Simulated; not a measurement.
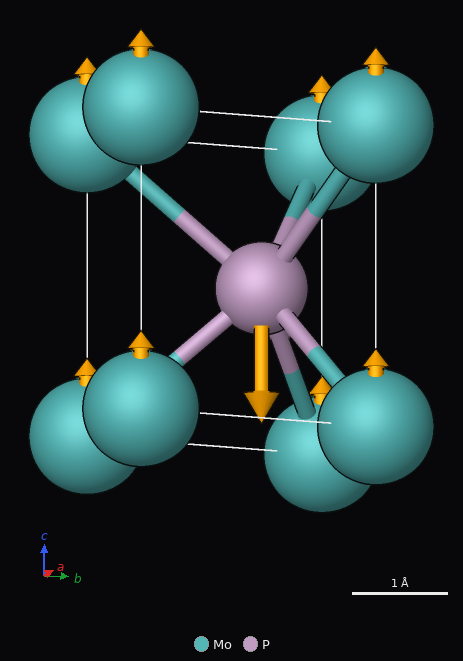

One vibrational mode of a crystal of MoP relaxed at 2 GPa at the zone centre. Displacements are drawn as orange arrows; their common scale and sign are arbitrary. Style: ball-and-stick. Shown: the cell of the calculation, from a free direction.

These are results of an electronic-structure code, DFT PBE, scalar-relativistic, plane waves, PAW, not measurements. Settings: plane-wave cutoff 420 eV; k-point mesh 18 × 18 × 14; occupations fermi dirac; smearing width 0.15 eV; target pressure 2 GPa; no spin polarisation.

The frequencies depend somewhat on the k-mesh and the smearing.

> Describe the mode and give its frequency.

This is the A₂″ mode at 395 cm⁻¹, the lowest optical level, infrared-active by symmetry. The P sublattice moves against the Mo sublattice, along c; the kinetic energy is shared as P 76 %, Mo 24 %. In this calculation the crystal has no gap, so free carriers would screen its infrared response.

Timing: the PBE phonon run behind this took 42 s (wall time) on one thread of AMD EPYC 9R45 (Zen 5), with a peak memory of 1.1 GiB. Command: `dft run input.yaml --threads 1 --pin off --max-ram 3072MiB --backend cpu --events-out ev --progress --plain --runs-dir out`. The host was shared, and the program was a development build.
